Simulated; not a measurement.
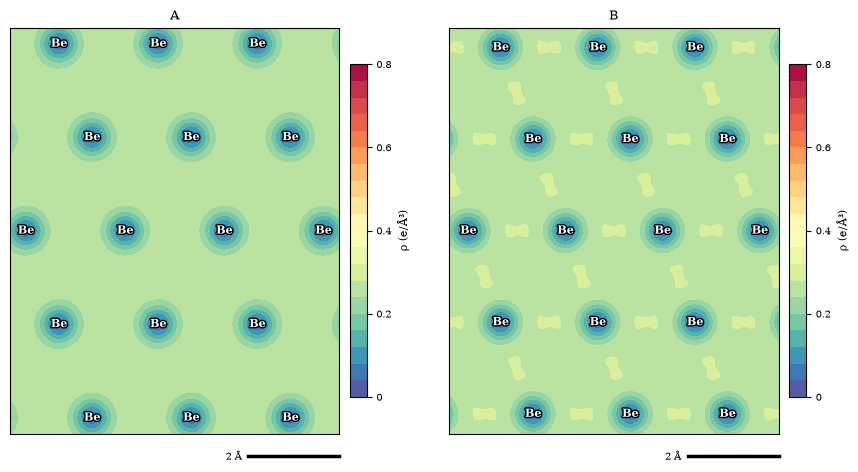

Be. The valence charge density (pseudo) of two cells that differ in size, on the (001) plane of each (indices in the axes of the calculation cell), at one length scale and on one colour scale; one has 7.6 and the other 8.0 Å³ an atom.

These are results of an electronic-structure code, DFT, PBE, PAW with the program's default frozen-core files, scalar-relativistic, not measurements.

Q: Which panel shows the smaller cell, and what does the compression change?

A: Panel B is the smaller cell, by 6 % in volume. From the larger cell to the smaller, the shortest Be–Be contact goes from 2.18 to 2.14 Å, and the density at its midpoint from 0.26 to 0.28 e/Å³; the pressure goes from −3.2 to 4.4 GPa.

Cost: two timed runs behind this took 1.6 s of wall time each, on one thread of Intel Xeon Platinum 8488C (Sapphire Rapids). The hosts were shared, and the program was a development build.
